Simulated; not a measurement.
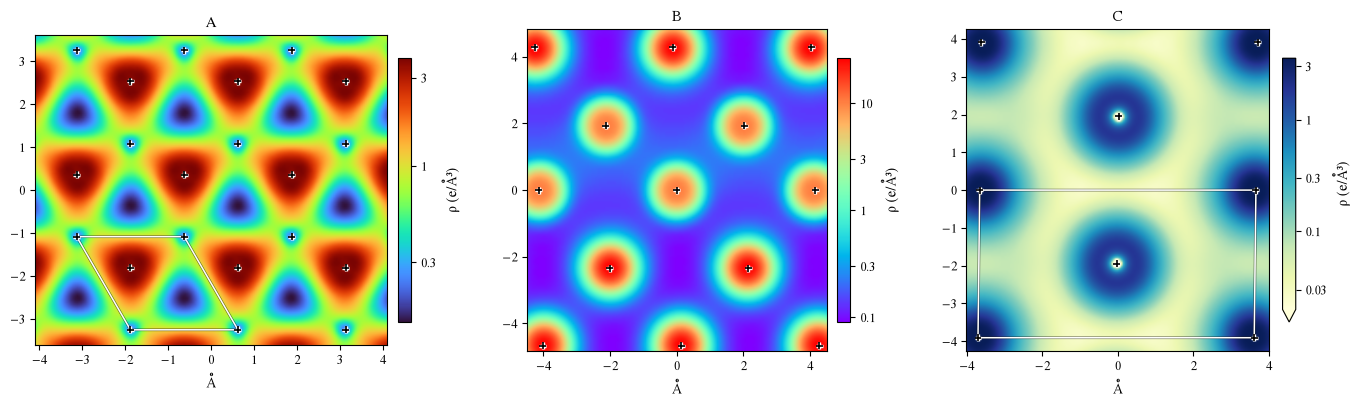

The valence electron density of 3 systems, each on a plane through atoms (crosses mark nuclei in the plane).

Method: DFT, PBEsol, PAW with the program's default frozen-core files, scalar-relativistic.

System 1: BN, the (001) plane of the conventional cell. Space group P6₃/mmc; changed on purpose from its base cell (zz strain of +2 %, PAW files).

System 2: TiCd, the (010) plane of the conventional cell. Space group C2/m; changed on purpose from its base cell (equal xy, yz and zx shear strains of +2 %, PAW files); computed pressure about −3 GPa in this cell; computed without spin polarisation.

```
Ti Cd
1.0
     2.93304    2.93304    0.05808
     2.87496   -2.87496    0.00000
    -0.08954   -0.08954   -8.95400
Ti Cd
4 4
Direct
  0.25000 0.00000 0.39200
  0.75000 0.50000 0.39200
  0.25000 0.50000 0.60800
  0.75000 0.00000 0.60800
  0.25000 0.00000 0.87000
  0.75000 0.50000 0.87000
  0.25000 0.50000 0.13000
  0.75000 0.00000 0.13000
```

System 3: Sr2NCl, the (111) plane of the conventional cell. Space group P-1; changed on purpose from its base cell (equal xy, yz and zx shear strains of +1 %, PAW files).

```
CELL_PARAMETERS angstrom
1.92746 -3.35790 -0.00712
3.88860 0.01944 0.01944
0.02360 -2.21025 6.95467
ATOMIC_POSITIONS crystal
Sr 0.53840 0.23080 0.69240
Sr 0.46160 0.76920 0.30760
N 0.00000 0.50000 0.50000
Cl 0.00000 0.00000 0.00000
```

**Which map belongs to which system?**

Panel A is system 1, BN: the plane holds B and N. B–N (1.45 Å): ρ at the midpoint is about 1.8 e/Å³. Panel B is system 2, TiCd: the plane holds Ti and Cd. Ti–Ti (2.80 Å): ρ is about 0.23 e/Å³ halfway. Panel C is system 3, Sr2NCl: the plane holds N and Cl.

Run times: 3 timed runs behind this (inputs of 4 atoms) needed 2.5 to 51 s of wall time each, on one thread of Arm Neoverse V1. Launch command: `dft run input.yaml --threads 1 --pin off --max-ram 4096MiB --backend cpu --events-out ev --progress --plain --runs-dir out`. The hosts were shared with other jobs. The program was a development build.
